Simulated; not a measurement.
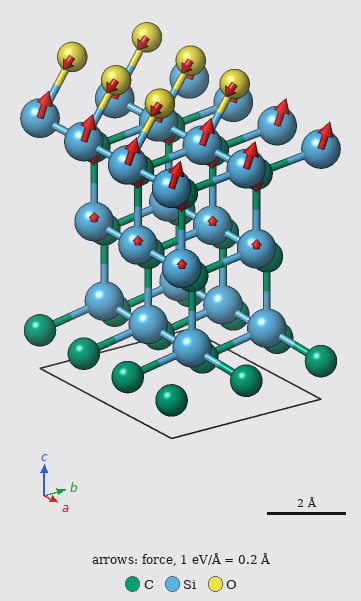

Starting geometry of a slab of composition Si3C3O (cut from the F-43m phase) with the computed forces as red arrows. A ball-and-stick model of the 3 × 2 repeat of the cell, outlined in the plane, without the vacuum, seen slightly off an axis.

Case: O put at a bridge C-C site. The slab is the (1 1 1) face of SiC with O on it. 3 atoms are held fixed.

The calculation used DFT PBEsol, scalar-relativistic, plane waves, PAW.

Input
```yaml
crystal:
  lattice:
    - [3.0806203173, 0.0, 0.0]
    - [-1.5403101587, 2.6678954542, 0.0]
    - [0.0, 0.0, 24.6594609016]
  atoms:
    - { symbol: C, position: [0.0, 0.0, 0.3446952889] }
    - { symbol: Si, position: [0.3333333333, 0.6666666667, 0.3701958054] }
    - { symbol: C, position: [0.3333333333, 0.6666666667, 0.4466973548] }
    - { symbol: Si, position: [0.6666666667, 0.3333333333, 0.4701594196] }
    - { symbol: C, position: [0.6666666667, 0.3333333333, 0.5501572501] }
    - { symbol: Si, position: [0.0, 0.0, 0.5707436238] }
    - { symbol: O, position: [0.1666666667, 0.3333333333, 0.6331942996], spin: 2.0 }
basis:
  ecutwfc: 420
kpoints:
  mp_grid: { grid: [9, 9, 1] }
hamiltonian:
  xc: pbesol
scf:
  occupations: { method: gaussian, width: 0.05 }
output:
  forces: true
  eigenvalues: true
  populations: true
magnetization:
  spin_polarized: true
relax:
  adjacent_minimum: "off"
  f_tol: 0.03
  max_steps: 70
  constraints: [{ sites: [0, 1, 2] }]
efield:
  axis: 3
  dipole_correction: true
  ramp_width: 0.04
```

Command:
```bash
dft run input.yaml --threads 1 --pin off --max-ram 2560MiB --backend cpu --events-out ev --progress --plain --runs-dir out
```

Q: What follows when this structure is relaxed?

A: It isn't relaxed: the largest force vector, on Si6, is 3.77 eV/Å. The final displacements follow the starting forces only in part (cosine between the two patterns 0.30). The energy falls by 0.637 eV per cell of the calculation in 6 geometry steps. Largest force component: 3.5 eV/Å at the start, 0.013 eV/Å at the end. The largest move is that of O7, 0.93 Å at 77° to the normal (+c side). By element the largest moves are O 0.93 Å, Si 0.13 Å, C 0.05 Å. The lattice vectors keep their values. Near-neighbour distances that change, for instance: Si6–O7 1.778 → 1.624 Å, Si4–C5 1.973 → 1.868 Å, C5–Si6 1.850 → 1.905 Å, C3–Si4 1.870 → 1.889 Å. Among the angles between lasting bonds that change: C5–Si6–O7 135.9° → 110.5°, C5–Si6–O7 89.8° → 111.2°, Si4–C5–Si6 105.9° → 111.0°. The program noted that the starting moments weren't kept.

Limits of the set-up: the periodic images lie only 3.1 Å apart, so the values are limited by the cell's size.

Timing: the PBEsol relaxation behind this (7 atoms in its input) took 2 min of wall time on one thread of Intel Xeon 6975P-C (Granite Rapids), with a peak memory of 0.6 GiB. The host was shared, so the time is rough. The program was a development build.
